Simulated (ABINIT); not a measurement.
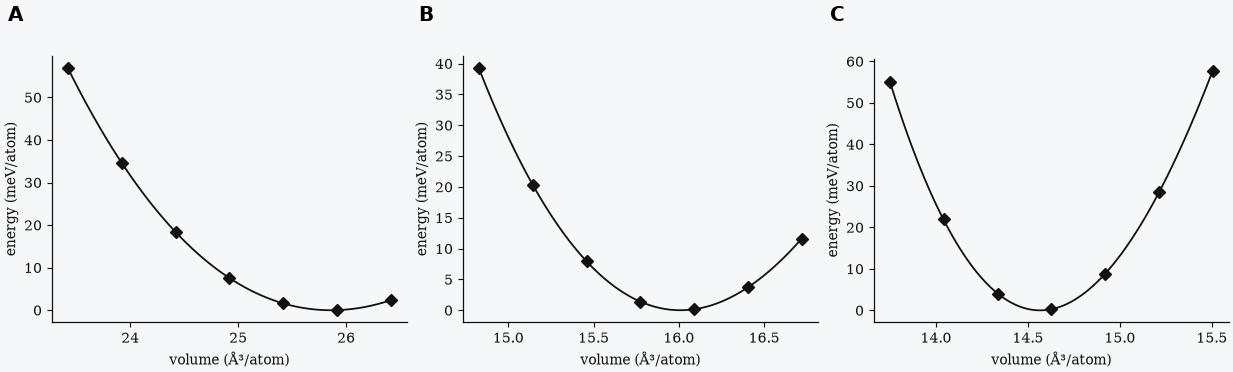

Each panel shows the energy against volume for one of these solids: Ir, P6_3/mmc (No. 194); NbAl₃, I4/mmm (No. 139); YHg, Pm-3m (No. 221).

Method: plane-wave DFT, no spin polarisation; energies at scaled volumes of the given cell, shape and fractions fixed, counted from the fit's minimum, third-order Birch-Murnaghan fit (ABINIT 10.8.3). Level: PBE.

Question: Match the panels to the solids.

Answer: A is YHg (energy from 0.01 meV/atom to 56.86 meV/atom, V0 25.86 Å³/atom, B0 66.1 GPa); B is NbAl₃ (energy from 0.16 meV/atom to 39.25 meV/atom, V0 16.01 Å³/atom, B0 127 GPa); C is Ir (energy from 0.23 meV/atom to 57.72 meV/atom, V0 14.57 Å³/atom, B0 345 GPa).

For Ir, limits of the calculation: pressures at fixed basis lie under the slope of the energies; the atomic fractions, and in a volume scan the shape, are frozen while scaling, which makes layered, chain and framework solids too stiff.

For NbAl₃, limits of the calculation: pressures at fixed basis lie under the slope of the energies; the atomic fractions, and in a volume scan the shape, are frozen while scaling, which makes layered, chain and framework solids too stiff.

For YHg, limits of the calculation: pressures at fixed basis lie under the slope of the energies; spin-orbit coupling left out, heavy elements.

Cost: 3 timed runs behind this (PBE equation of state; inputs of 2 to 4 atoms) took 1.9 to 9.7 min of wall time each, on one thread of Arm Neoverse V1 or Arm Neoverse V2. Launch command: `abinit run.abi > log 2>&1`. The hosts were shared with other jobs.
